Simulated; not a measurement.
System: NbP.

Space group I4_1/amd; the calculation finds a residual pressure of about 19 GPa at this fixed cell. So large a residual pressure suggests that the database cell is idealised or belongs to other conditions.

```
CELL_PARAMETERS angstrom
3.32500 0.00000 0.00000
0.00000 3.32500 0.00000
0.00000 0.00000 11.38000
ATOMIC_POSITIONS crystal
Nb 0.00000 0.00000 0.00000
Nb 0.50000 0.50000 0.50000
Nb 0.00000 0.50000 0.25000
Nb 0.50000 0.00000 0.75000
P 0.00000 0.00000 0.50000
P 0.50000 0.50000 0.00000
P 0.50000 0.00000 0.25000
P 0.00000 0.50000 0.75000
```

Method: DFT PBE, scalar-relativistic, plane waves, PAW.

What makes up the frontier states of this crystal?

The calculation finds no gap at the Fermi level. The states at the Fermi level: Nb 4d (70 %) and P 3p (25 %) by Löwdin projection on a minimal orbital set; in space Nb about 60 % and P about 40 %.

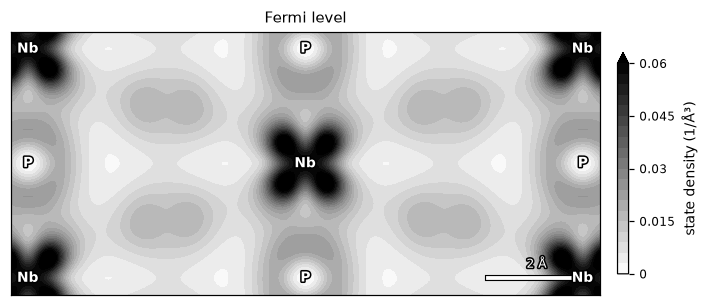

Computed densities of these states (window −0.25 to +0.25 eV about the Fermi level) on the (110) plane of the conventional cell.

The plotted fields are those of the smooth pseudo-waves, so they aren't physical inside the PAW spheres.

Of two timed runs behind this (inputs of 4 atoms), the shorter needed 10 s of wall time and the longer 39 s, on one thread of Intel Xeon 6975P-C (Granite Rapids). Launch command: `dft run input.yaml --threads 1 --pin off --max-ram 2560MiB --backend cpu --events-out ev --progress --plain --runs-dir out`. The hosts were shared, and the program was a development build.
